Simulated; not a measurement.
Structure data:

Space group Pm-3m (No. 221). a = 2.253 Å, b = 2.253 Å, c = 2.253 Å, α = 90.00°, β = 90.00°, γ = 90.00°
```csv
atom,site,symmetry,x,y,z
Cu,1a,m-3m,0.0000,0.0000,0.0000
```

Q: Give a crystallographic description of this input.

A: The element is copper. The lattice is primitive cubic and the space group Pm-3m (No. 221). The structure is of the kind named simple cubic (α-Po type). The cell holds one atom. Around each Cu lie six Cu in an octahedral arrangement at 2.25 Å. The bonds build a three-dimensional framework.

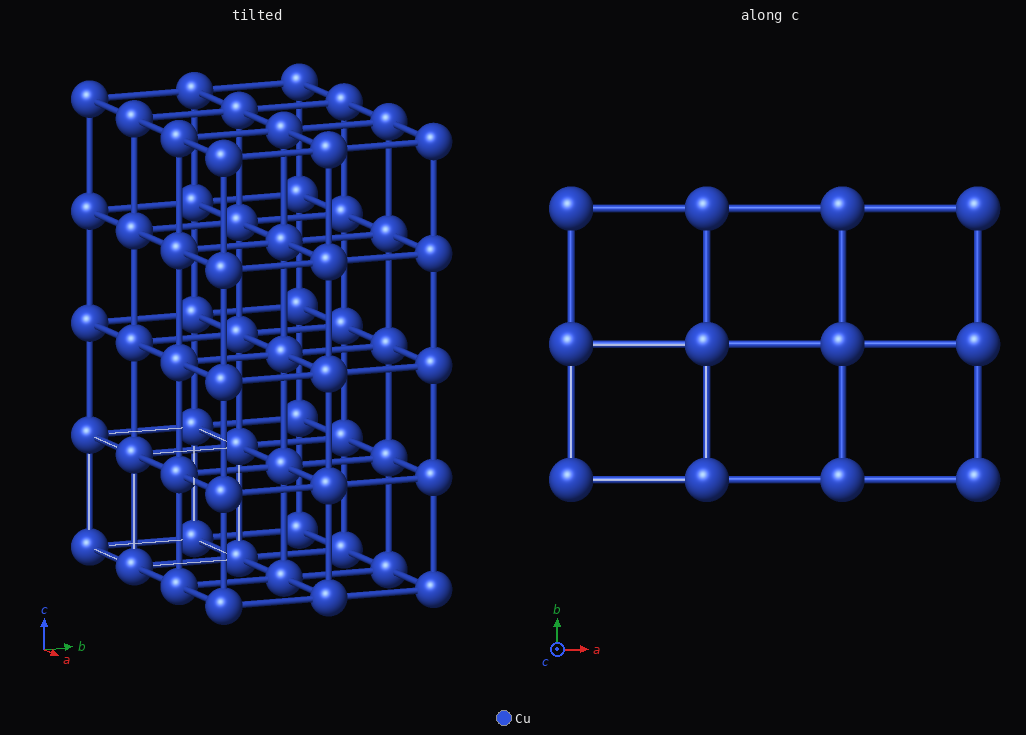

Drawn in the ball-and-stick manner and seen slightly off an axis and along the c axis. The picture spans 3×2×4 cells, one conventional unit cell being drawn with solid lines.

The model was built from a structure as deposited in the Crystallography Open Database. The cell was then strained or its atoms displaced on purpose. It went into a calculation with the program.

At this level of theory the run's own cell isn't at rest (compressed, at 26 GPa), so its distances can differ from those at equilibrium, the more so the softer the solid.

The r2SCAN single point behind this took 53 s of wall time on one thread of Intel Xeon at 2.5 GHz (Skylake/Cascade Lake), with a peak memory of 0.49 GiB. Launch command: `dft run input.yaml --threads 1 --pin off --max-ram 2560MiB --backend cpu --events-out ev --progress --plain --runs-dir out`. The host was shared, so the time is rough. The program was a development build.
